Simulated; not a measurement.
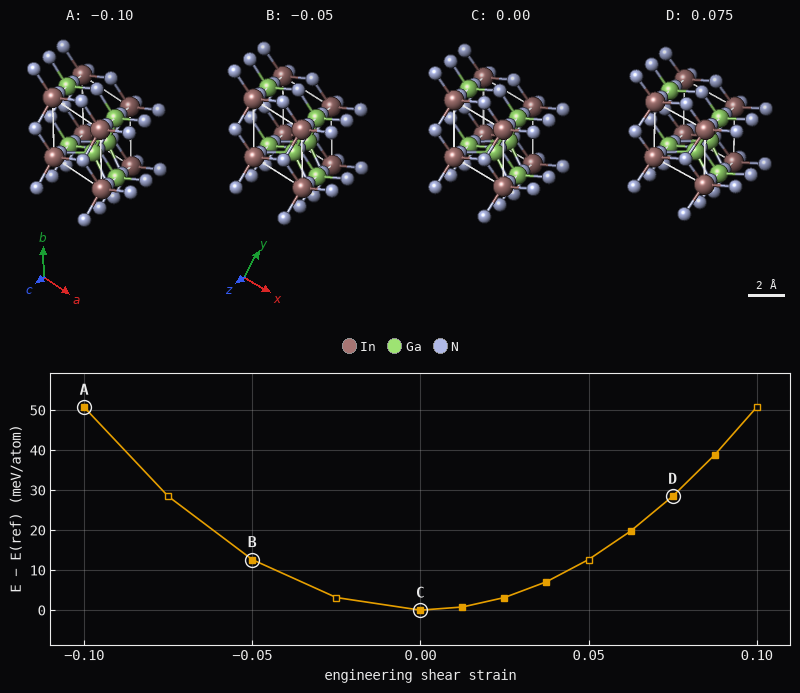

Energy scan for a crystal of InGa₃N₄ (P3m1), in which the cell is strained in shear in the xy plane, with the atoms kept at their fractional coordinates. x, y and z are the Cartesian axes of the input. The lettered frames are marked on the plot. Hollow markers are points alike by symmetry, not computed again. Style: ball-and-stick. Shown: the cell of the calculation, repeated 1 × 1 × 1 with one cell outlined, along the c axis, with a slight tilt.

These are results of an electronic-structure code, DFT PBEsol, scalar-relativistic, plane waves, PAW, not measurements. Settings: plane-wave cutoff 420 eV; k-point mesh 12 × 12 × 4; occupations gaussian; smearing width 0.05 eV; no spin polarisation. Energies (free energies at the smearing named) are counted from the relaxed crystal.

Q: Read off the main features of the energy profile.

A: The lowest computed point lies at the strain 0.00 (0.0 meV/atom). The end points stand at 50.7 meV/atom (−0.10) and 50.7 meV/atom (0.10). The curvature at zero strain, (1/V) d²E/dε², is about 130 GPa; it is C₆₆ with clamped ions. The distortion takes the space group from P3m1 to P1. At the strain −0.10 the cell of the drawing goes a 3.264 → 3.268 Å, b 3.264 → 3.406 Å, γ 120.0° → 124.2°.

Timing: 9 of the runs behind this (PBEsol single point; inputs of 8 atoms) needed 19 to 22 s of wall time each (median 20 s), on 2 threads of AMD EPYC 9R45 (Zen 5) or Arm Neoverse V1. Launch command: `dft run input.yaml --threads 2 --pin off --max-ram 5120MiB --backend cpu --events-out ev --progress --plain --runs-dir out`. The hosts were shared with other jobs. The program was a development build.
